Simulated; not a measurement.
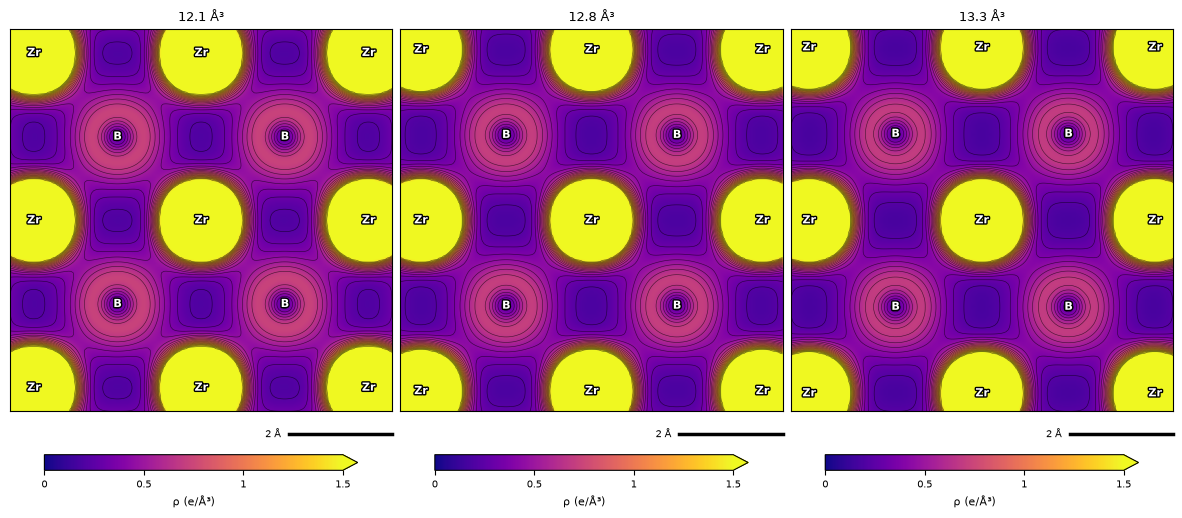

ZrB. The valence charge density (pseudo) of cells scaled evenly to different volumes (given per atom above each panel), on the (110) plane of each (indices in the axes of the cell below), at one length scale and on one colour scale.

Theory: Kohn-Sham DFT of a periodic cell, r2SCAN, built-in PAW.

In a PAW calculation such maps are meaningful between the atoms, not at the nuclei.

The largest cell:

```cif
data_structure
_symmetry_space_group_name_H-M 'P 1'
_symmetry_Int_Tables_number 1
_cell_length_a 3.3525
_cell_length_b 3.3525
_cell_length_c 3.3525
_cell_angle_alpha 60.000
_cell_angle_beta 60.000
_cell_angle_gamma 60.000
_cell_volume 26.64
loop_
_atom_site_label
_atom_site_type_symbol
_atom_site_fract_x
_atom_site_fract_y
_atom_site_fract_z
_atom_site_occupancy
Zr1 Zr 0.00000 0.00000 0.00000 1
B1 B 0.50000 0.50000 0.50000 1
```

| volume (Å³/atom) | Zr–B contact in the plane (Å) | ρ at its midpoint (e/Å³) | pressure (GPa) | 
| --- | --- | --- | --- |
| 12.07 | 2.294 | 0.499 | 49.1 | 
| 12.32 | 2.309 | ? | ? | 
| 12.82 | 2.340 | 0.458 | 30.9 | 
| 13.32 | 2.371 | 0.434 | 21.1 | 

Q: Estimate the missing row, and compare with the calculation.

A: Over the known rows ln ρ falls by 1.82 per Å of Zr–B distance (a least-squares line), which gives 0.485 e/Å³ at 2.309 Å; the calculation gives 0.485 e/Å³. For the pressure, a straight line in volume between the neighbouring rows gives 43.0 GPa; the calculation gives 42.5, lower because pressure rises ever faster on compression.

Cost: 4 timed runs behind this (r2SCAN single point; inputs of 2 atoms) took 1.6 to 1.7 s of wall time each, on 2 threads of Arm Neoverse V1. Launch command: `dft run input.yaml --threads 2 --pin off --max-ram 5632MiB --backend cpu --events-out ev --progress --plain --runs-dir out`. The hosts were shared with other jobs. The program was a development build.
